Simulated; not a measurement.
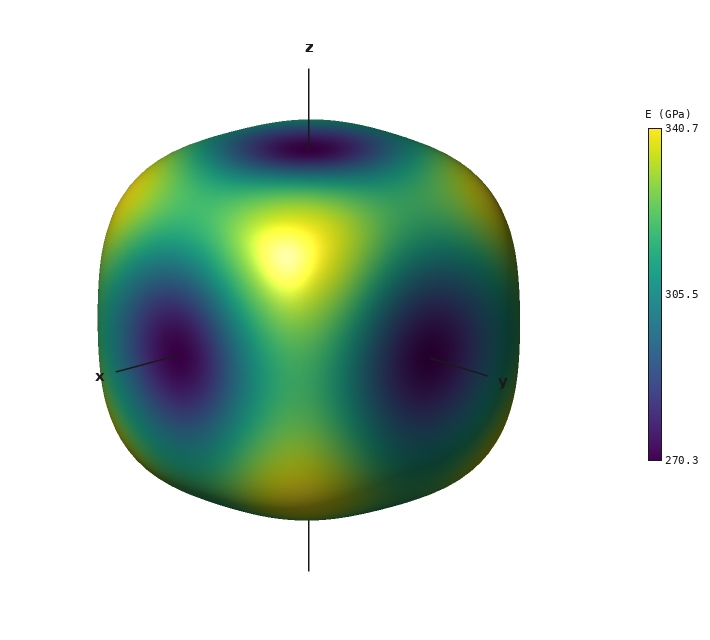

**Figure.** Young's modulus as a surface whose radius and colour give its value in each direction for MgO, space group Fm-3m (No. 225).

Over all directions E runs from 270 to 341 GPa, a ratio of 1.26. E is 270 GPa along x, y and z alike, and 341 GPa along the body diagonal x + y + z. The Hill averages are K = 167 GPa and G = 131 GPa; K/G = 1.28.

Computed with an electronic-structure code: all-electron LAPW DFT, no spin polarisation; elastic constants in Voigt order on the axes of the given cell. Level: PBEsol.

| setting | value |
| --- | --- |
| k mesh | 8×8×8 |
| occupations | Fermi–Dirac |
| smearing width | 0.05 eV |
| potentials | all electron LAPW, scalar relativistic |
| wave cutoff | 338.2 eV |
| density cutoff | 1353 eV |
| program settings | basis error eV/atom 0.001 |

Starting cell:
```yaml
crystal:
  lattice:
    - [0.00000, 2.09700, 2.09700]
    - [2.09700, 0.00000, 2.09700]
    - [2.09700, 2.09700, 0.00000]
  atoms:
    - { symbol: Mg, position: [0.00000, 0.00000, 0.00000] }
    - { symbol: O, position: [0.50000, 0.50000, 0.50000] }
```

Time and hardware: the PBEsol elastic-constant run behind this (2 atoms in its input) took 22 s of wall time on one thread of Arm Neoverse V2, with a peak memory of 0.33 GiB. The command was `dft run input.yaml --threads 1 --pin off --max-ram 3072MiB --backend cpu --events-out ev --progress --plain --runs-dir out`. The host was shared, and the program was a development build.
